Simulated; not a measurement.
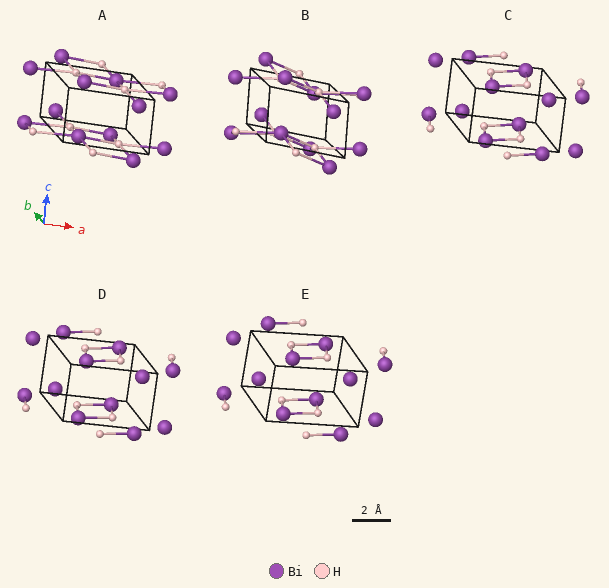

5 geometries from one relaxation of a crystal of BiH (set up in C2/m) (coarse preliminary run), in shuffled order. A ball-and-stick model of the cell of the calculation, seen slightly off an axis.

Case: 2 H put on empty site 2 of 1 host cells, relaxed.

Method: DFT PBE, scalar-relativistic, plane waves, PAW. Settings: plane-wave cutoff 420 eV; k-point mesh 4 × 4 × 6; occupations gaussian; smearing width 0.1 eV; no spin polarisation; cell and atoms relaxed; force threshold 0.0325 eV/Å; at most 70 steps.

Order the frames from highest to lowest energy.

B, A, D, C, E. They are steps 0, 3, 10, 15, 25, at +192 meV per atom, +100 meV per atom, +42.6 meV per atom, +19.8 meV per atom relative to the last. The largest moves relative to the cell, 0.50 Å, are those of Bi atoms. By element the largest moves are Bi 0.50 Å, H 0.29 Å. Cell: a = b 4.681 → 5.181 Å (+10.7 %), c 3.403 → 3.183 Å (−6.4 %), α 106.9° → 90.3°, β 106.9° → 90.3°, γ 82.3° → 90.0°. Volume +25.4 %. Among the contacts that change: Bi–H 2.470 → 3.149 Å, Bi–H 2.378 → 2.117 Å. The space group, which depends on the tolerance, stays C2/m (No. 12). Over 20 accepted moves (25 points after the start) the energy falls by 192 meV per atom. The largest force component goes from 0.16 to 0.0095 eV/Å. Pressure: 4.29 GPa at the start and 0.00 GPa at the end. The line search rejected the trial steps at points 12, 16, 22 of the run, counted from 0. At 2 points the geometry stayed and the basis and grid were re-selected for the new cell (energy shift of 10.6 meV per atom at most each time). The run took 43 s on 2 threads of Arm Neoverse V1, with other jobs on the host, peak memory 0.37 GiB.
